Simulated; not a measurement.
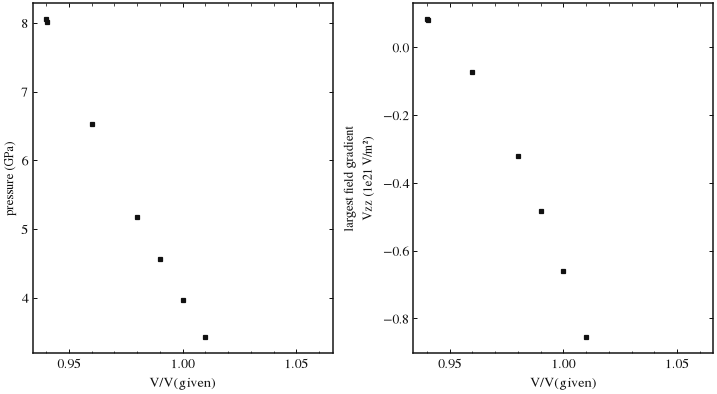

The figure shows the pressure and largest field gradient Vzz against V/V(given) for Pb, space group P6_3/mmc (No. 194).

Cell as given: a = 3.480 Å, b = 3.480 Å, c = 5.590 Å, α = 90.00°, β = 90.00°, γ = 120.00°; 2 atoms.

How it was computed, with an electronic-structure code: periodic Kohn-Sham DFT of a crystal at fixed atoms, scaled to the stated factor times the given cell; pressure positive in compression. Level: PBE, no spin-orbit coupling.

| setting | value |
| --- | --- |
| method | frozen-core PAW |
| relativity | scalar |
| k mesh | 12×12×7 |
| occupations | Fermi–Dirac |
| smearing width | 0.05 eV |
| wave cutoff | 420 eV |
| PAW set | soft_2 |

V(given) is 29.31 Å³/atom.

The points at V/V(given) 1.0200, 1.0400 and 1.0600 are left out of the plot. What values does the calculation give there?

```
V/V(given)  pressure (GPa)  largest field gradient Vzz (1e21 V/m²)
    1.0200           2.898                                  -1.062
    1.0400           1.940                                  -1.483
    1.0600           1.080                                  -1.888
```

Caveats: field gradient without spin-orbit coupling on heavy atoms; no gap: field gradients move with the k mesh; no spin-orbit coupling on heavy atoms; the volumes run don't bracket the minimum of the energy, so any equilibrium value is extrapolated; the atomic fractions, and in a volume scan the shape, are frozen while scaling, which makes layered, chain and framework solids too stiff.

Time and hardware: 10 timed runs behind this (inputs of 2 atoms) needed 4.2 to 15 s of wall time each (median 5.2 s), on one thread of Intel Xeon Platinum 8375C (Ice Lake). Launch command: `dft run input.yaml --threads 1 --pin off --max-ram 3072MiB --backend cpu --events-out ev --progress --plain --runs-dir out`. The hosts were shared, so the times are rough. The program was a development build.
